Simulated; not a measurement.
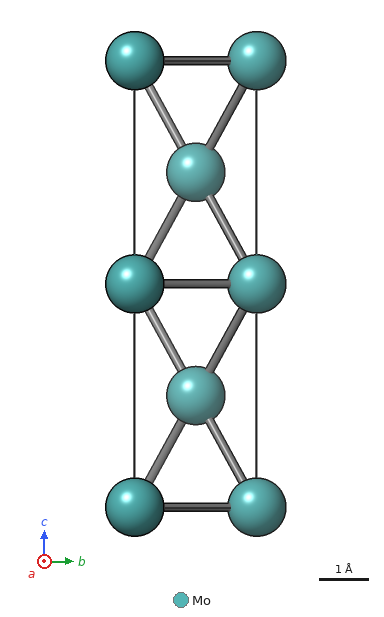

The crystal in a ball-and-stick representation, seen along the a axis. The unit cell is outlined; an atom on or near a face, edge or corner is repeated at each equivalent position.

The cell is given by a = 2.698 Å, b = 2.704 Å, c = 9.291 Å, α = 90.00°, β = 90.00°, γ = 110.03°.

The composition is Mo.

Q: Describe the connectivity.

A: The bonds build a three-dimensional framework.

Q: If the small displacements are ignored, what structure is it?

A: Strictly the space group is Fmmm (No. 69, within 0.01 Å). It is a distorted form of a body-centred cubic structure, space group Im-3m (No. 229) within 0.25 Å: body-centred cubic (W type).

The model was built from a structure as deposited in the Crystallography Open Database. The cell was then strained or its atoms displaced on purpose. The program was used for an electronic-structure calculation on it.

Cost: the PBE single point behind this (4 atoms in its input) took 36 s on 4 threads of Intel Xeon at 2.5 GHz (Skylake/Cascade Lake), with a peak memory of 0.71 GiB. The host was shared, and the program was a development build.
